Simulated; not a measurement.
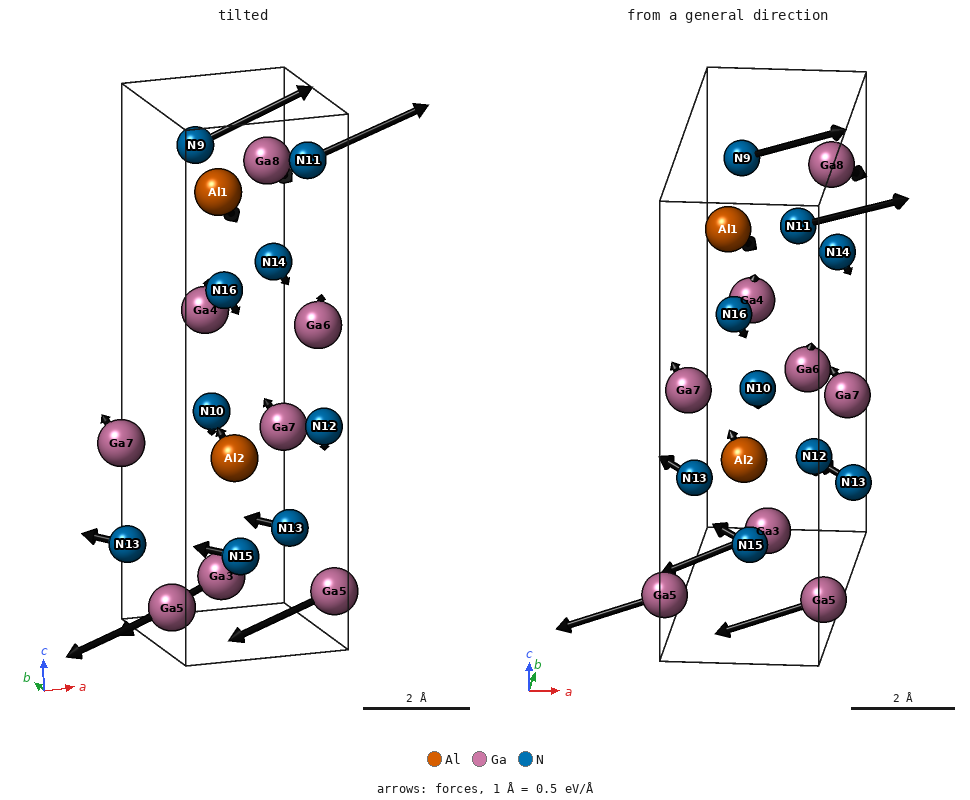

Spheres-only drawing of the structure, looking slightly off an axis and from a general direction. Thin lines show the simulation cell, with boundary atoms drawn in all their periodic places. The arrows are the computed forces on the atoms.

System: AlGa3N4. Method used: DFT r2SCAN, scalar-relativistic, plane waves, PAW. It ran with E_cut = 500 eV, Brillouin-zone sampling on a 7×4×3 mesh, Gaussian smearing of 0.05 eV, no spin polarisation.

**Are the atoms in equilibrium?**

No. The atoms still feel forces of up to about 1.1 eV/Å, far above a usual threshold of 0.01 to 0.03 eV/Å.

The model was built from a structure listed in the Materials Project. The cell was then strained or its atoms displaced on purpose. The program was used for an electronic-structure calculation on it.

The r2SCAN single point behind this (16 atoms in its input) needed 2.1 min of wall time on 2 threads of Intel Xeon at 2.5 GHz (Skylake/Cascade Lake), with a peak memory of 1.1 GiB. The host was shared, so the time is rough. The program was a development build.
